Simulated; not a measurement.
# Geometry relaxation of C$_{9}$O (part 4 of 4)

Continued. System: C$_{9}$O (slab, 20 atoms in the cell). Method: DFT PBE+D3(BJ), scalar-relativistic, plane waves, PAW, spin-polarised; cutoff 420 eV, 3×3×1 k-mesh, Gaussian smearing of 0.05 eV, collinear spins. The structure derives from an entry of the Crystallography Open Database. The input holds or restrains some coordinates. Forces given for the steps count only the free coordinates. It belongs to a series of runs on one base structure; here: 1 O2 a cell, upright, over a hollow C-C site.

Geometry of the input (Å; fractional positions):
```
7.3951  0.0000  0.0000
-3.6976  6.4044  0.0000
0.0000  0.0000  19.2365
C  0.5556  0.4444  0.4159
C  0.5556  0.7778  0.4159
C  0.5556  0.1111  0.4159
C  0.8889  0.4444  0.4159
C  0.8889  0.7778  0.4159
C  0.8889  0.1111  0.4159
C  0.2222  0.4444  0.4159
C  0.2222  0.7778  0.4159
C  0.2222  0.1111  0.4159
C  0.4444  0.2222  0.4160
C  0.4444  0.5556  0.4160
C  0.4444  0.8889  0.4160
C  0.7778  0.2222  0.4160
C  0.7778  0.5556  0.4160
C  0.7778  0.8889  0.4160
C  0.1111  0.2222  0.4160
C  0.1111  0.5556  0.4160
C  0.1111  0.8889  0.4160
O  0.0000  0.0000  0.5069
O  0.0000  0.0000  0.5711
```

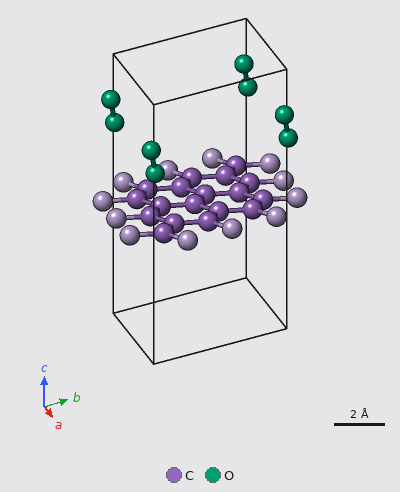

Figure 1. The geometry at step 7 of the log (ball-and-stick view of the cell of the calculation, with the vacuum cut short, seen slightly off an axis; neighbours outside the cell are drawn fainter).

## Trajectory as extended XYZ (Å, eV, eV/Å), 5 of the 12 frames kept, from step=1 to step=12
```
20
Lattice="7.3951 0.0000 0.0000 -3.6976 6.4044 0.0000 0.0000 0.0000 19.2365" Properties=species:S:1:pos:R:3:forces:R:3 step=1 energy=-5646.96685
C     2.4651    2.8464    8.0000   -0.0969   0.0559   0.0592
C     1.2325    4.9812    8.0000    0.1218   0.0703  -0.0087
C     3.6976    0.7116    8.0000    0.0000  -0.1119   0.0592
C     4.9301    2.8464    8.0000    0.0969   0.0559   0.0592
C     3.6976    4.9812    8.0000    0.0000  -0.6204  -0.7569
C     6.1626    0.7116    8.0000   -0.5373   0.3102  -0.7569
C     0.0000    2.8464    8.0000    0.0000  -0.1406  -0.0087
C    -1.2325    4.9812    8.0000   -0.1218   0.0703  -0.0087
C     1.2325    0.7116    8.0000    0.5373   0.3102  -0.7569
C     2.4651    1.4232    8.0016   -0.1230  -0.0710  -0.0628
C     1.2325    3.5580    8.0016    0.0968  -0.0559   0.0053
C     0.0000    5.6928    8.0016    0.0000   0.1118   0.0053
C     4.9301    1.4232    8.0016    0.1230  -0.0710  -0.0628
C     3.6976    3.5580    8.0016    0.0000   0.1420  -0.0628
C     2.4651    5.6928    8.0016   -0.5358  -0.3094  -0.8083
C     0.0000    1.4232    8.0016    0.0000   0.6187  -0.8083
C    -1.2325    3.5580    8.0016   -0.0968  -0.0559   0.0053
C    -2.4651    5.6928    8.0016    0.5358  -0.3094  -0.8083
O     0.0000    0.0000    9.7516    0.0000   0.0000   4.1211
O     0.0000    0.0000   10.9865    0.0000   0.0000   0.5945
20
Lattice="7.3951 0.0000 0.0000 -3.6976 6.4044 0.0000 0.0000 0.0000 19.2365" Properties=species:S:1:pos:R:3:forces:R:3 step=4 energy=-5648.33279
C     2.4651    2.8464    8.0000    0.0077  -0.0044  -0.2873
C     1.2340    4.9813    7.9575   -0.0260  -0.0140  -0.0052
C     3.6981    0.7104    7.9658   -0.0014   0.0215  -0.0373
C     4.9314    2.8465    7.9658   -0.0193  -0.0095  -0.0373
C     3.6980    4.9793    7.9273    0.0001   0.0201  -0.0144
C     6.1619    0.7120    7.9209    0.0155  -0.0090  -0.0200
C     0.0006    2.8451    7.9575   -0.0009   0.0296  -0.0052
C    -1.2329    4.9814    7.9511    0.0230  -0.0133  -0.0130
C     1.2344    0.7122    7.9273   -0.0174  -0.0101  -0.0144
C     2.4647    1.4224    7.9704    0.0272   0.0126   0.0094
C     1.2339    3.5572    7.9785   -0.0151   0.0087  -0.0213
C     0.0005    5.6932    7.9595    0.0011  -0.0222  -0.0326
C     4.9315    1.4224    7.9548   -0.0214   0.0123  -0.0009
C     3.6981    3.5587    7.9704    0.0027  -0.0298   0.0094
C     2.4643    5.6917    7.9247    0.0188   0.0103  -0.0170
C     0.0006    1.4244    7.9247    0.0005  -0.0215  -0.0170
C    -1.2327    3.5573    7.9595    0.0198   0.0102  -0.0326
C    -2.4632    5.6917    7.9213   -0.0143   0.0083  -0.0179
O    -0.0002    0.0001   10.3371   -0.0006   0.0003   0.2677
O    -0.0001    0.0001   11.5607    0.0000   0.0000   0.3133
20
Lattice="7.3951 0.0000 0.0000 -3.6976 6.4044 0.0000 0.0000 0.0000 19.2365" Properties=species:S:1:pos:R:3:forces:R:3 step=7 energy=-5648.43116 accepted=F
C     2.4651    2.8464    8.0000    0.0119  -0.0068  -0.0662
C     1.2328    4.9813    7.9865   -0.0054  -0.0057   0.0039
C     3.6977    0.7114    7.9862    0.0024   0.0098   0.0177
C     4.9303    2.8464    7.9862   -0.0073  -0.0070   0.0177
C     3.6976    4.9811    7.9923    0.0048   0.0004  -0.0135
C     6.1627    0.7116    7.9834    0.0043  -0.0025  -0.0148
C     0.0000    2.8461    7.9865    0.0023   0.0075   0.0039
C    -1.2327    4.9813    7.9856    0.0099  -0.0057   0.0072
C     1.2326    0.7116    7.9923    0.0020  -0.0043  -0.0135
C     2.4649    1.4230    7.9941    0.0009   0.0079  -0.0015
C     1.2328    3.5578    7.9920   -0.0167   0.0096   0.0110
C     0.0001    5.6929    7.9836   -0.0017  -0.0113   0.0170
C     4.9304    1.4230    7.9840   -0.0067   0.0039   0.0037
C     3.6977    3.5582    7.9941   -0.0064  -0.0047  -0.0015
C     2.4650    5.6929    7.9875   -0.0017   0.0095  -0.0085
C    -0.0001    1.4232    7.9875   -0.0091  -0.0033  -0.0085
C    -1.2326    3.5578    7.9836    0.0089   0.0072   0.0170
C    -2.4649    5.6927    7.9908   -0.0087   0.0050  -0.0156
O    -0.1799    0.1039   10.8720    0.6564  -0.3790   1.5922
O     0.2867   -0.1655   12.0051   -0.6401   0.3696  -1.5497
20
Lattice="7.3951 0.0000 0.0000 -3.6976 6.4044 0.0000 0.0000 0.0000 19.2365" Properties=species:S:1:pos:R:3:forces:R:3 step=9 energy=-5648.46113
C     2.4651    2.8464    8.0000    0.0026  -0.0015  -0.0838
C     1.2324    4.9813    7.9853   -0.0054  -0.0041  -0.0002
C     3.6974    0.7117    7.9864    0.0014   0.0087   0.0049
C     4.9299    2.8465    7.9864   -0.0068  -0.0056   0.0049
C     3.6973    4.9813    7.9832    0.0009   0.0061   0.0043
C     6.1625    0.7117    7.9769    0.0072  -0.0041   0.0092
C    -0.0002    2.8464    7.9853    0.0008   0.0067  -0.0002
C    -1.2328    4.9813    7.9836    0.0073  -0.0042   0.0009
C     1.2323    0.7117    7.9832   -0.0048  -0.0038   0.0043
C     2.4648    1.4232    7.9918    0.0043   0.0046  -0.0016
C     1.2324    3.5581    7.9919   -0.0096   0.0055   0.0031
C    -0.0002    5.6929    7.9839   -0.0004  -0.0089   0.0045
C     4.9299    1.4233    7.9835   -0.0080   0.0046  -0.0013
C     3.6974    3.5582    7.9918   -0.0018  -0.0060  -0.0016
C     2.4648    5.6931    7.9800    0.0051   0.0036   0.0061
C    -0.0003    1.4233    7.9800   -0.0005  -0.0062   0.0061
C    -1.2327    3.5581    7.9839    0.0075   0.0048   0.0045
C    -2.4652    5.6929    7.9812   -0.0085   0.0049   0.0049
O    -0.0836    0.0482   10.8893   -0.0027   0.0015  -0.0210
O     0.2029   -0.1171   12.0670    0.0116  -0.0067   0.0521
20
Lattice="7.3951 0.0000 0.0000 -3.6976 6.4044 0.0000 0.0000 0.0000 19.2365" Properties=species:S:1:pos:R:3:forces:R:3 step=12 energy=-5648.46377
C     2.4651    2.8464    8.0000    0.0011  -0.0007  -0.0034
C     1.2316    4.9813    7.9990   -0.0039  -0.0017   0.0003
C     3.6971    0.7125    7.9996   -0.0016   0.0057  -0.0008
C     4.9291    2.8464    7.9996   -0.0058  -0.0015  -0.0008
C     3.6970    4.9821    7.9980   -0.0001  -0.0001  -0.0004
C     6.1627    0.7116    7.9973   -0.0019   0.0011   0.0031
C    -0.0005    2.8471    7.9990   -0.0005   0.0042   0.0003
C    -1.2327    4.9813    7.9992    0.0028  -0.0016   0.0003
C     1.2314    0.7116    7.9980    0.0000   0.0002  -0.0004
C     2.4649    1.4237    7.9993    0.0040   0.0014   0.0011
C     1.2315    3.5586    7.9997   -0.0033   0.0019  -0.0006
C    -0.0006    5.6926    7.9995    0.0001  -0.0060  -0.0001
C     4.9291    1.4238    7.9989   -0.0022   0.0013  -0.0002
C     3.6970    3.5579    7.9993    0.0008  -0.0042   0.0011
C     2.4650    5.6935    7.9975    0.0006  -0.0021   0.0013
C    -0.0006    1.4229    7.9975    0.0021   0.0005   0.0013
C    -1.2326    3.5586    7.9995    0.0052   0.0029  -0.0001
C    -2.4662    5.6934    7.9981    0.0016  -0.0009  -0.0008
O     0.0353   -0.0204   10.9862    0.0038  -0.0022   0.0241
O     0.2130   -0.1230   12.1931   -0.0027   0.0015  -0.0253
```

## Summary

```tsv
quantity	value
outcome	converged under the restraints of the input
electrons treated	84
free energy	−5648.4638 eV
work function, top face	4.68 eV
work function, bottom face	4.24 eV
Fermi energy	−2.259 eV
gap on the k-point mesh	none (metallic)
net moment of the cell	1.77 μB
integrated absolute moment	2.17 μB
final volume	911.07 Å³
work function (upper face)	4.68 eV
largest force (length of the vector) at the end, held atoms and coordinates included	0.025 eV/Å
hardware	2 threads of Arm Neoverse V1, 24 GiB of memory available, shared host
wall time	9.3 min (CPU time 18 min)
peak memory	1.3 GiB
```

Notes on the run: the exchange-correlation potential is rough where the density is thin.
